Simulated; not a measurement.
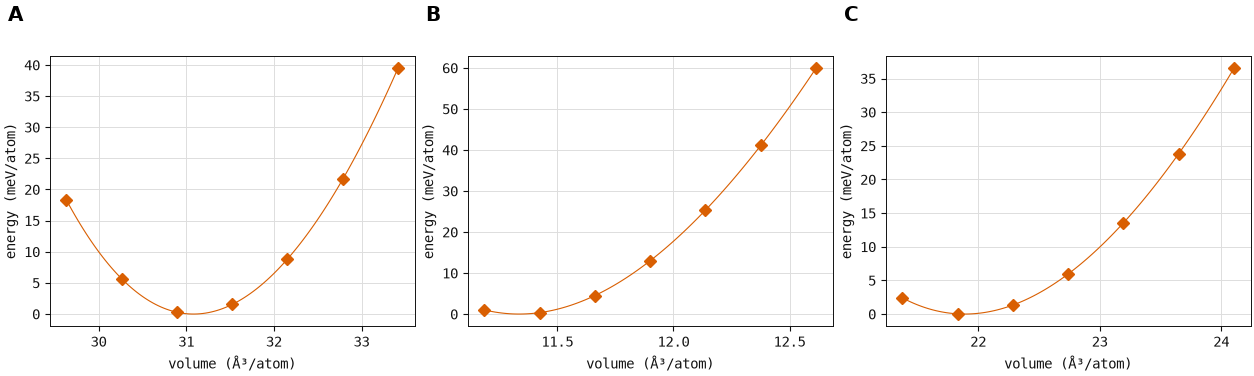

Each panel shows the energy against volume for one of these solids: C, P-3m1 (No. 164); MgS, F-43m (No. 216); ZnO, P6_3mc (No. 186).

Method: all-electron LAPW DFT, no spin polarisation; energies at scaled volumes of the given cell, shape and fractions fixed, counted from the fit's minimum, third-order Birch-Murnaghan fit. Level: LDA.

### Match the panels to the solids.

A is C (energy from 0.30 meV/atom to 39.44 meV/atom, V0 31.08 Å³/atom, B0 80.7 GPa); B is ZnO (energy from 0.35 meV/atom to 59.91 meV/atom, V0 11.34 Å³/atom, B0 162 GPa); C is MgS (energy from 0.03 meV/atom to 36.52 meV/atom, V0 21.89 Å³/atom, B0 61.5 GPa).

For C, limits of the calculation: the atomic fractions, and in a volume scan the shape, are frozen while scaling, which makes layered, chain and framework solids too stiff.

For ZnO, limits of the calculation: the atomic fractions, and in a volume scan the shape, are frozen while scaling, which makes layered, chain and framework solids too stiff.

Timing: 3 timed runs behind this (LDA equation of state; inputs of 2 to 4 atoms) took 88 s to 2.3 min of wall time each, on 1 to 2 threads of various Intel Xeon processors. The hosts were shared, so the times are rough. The program was a development build.
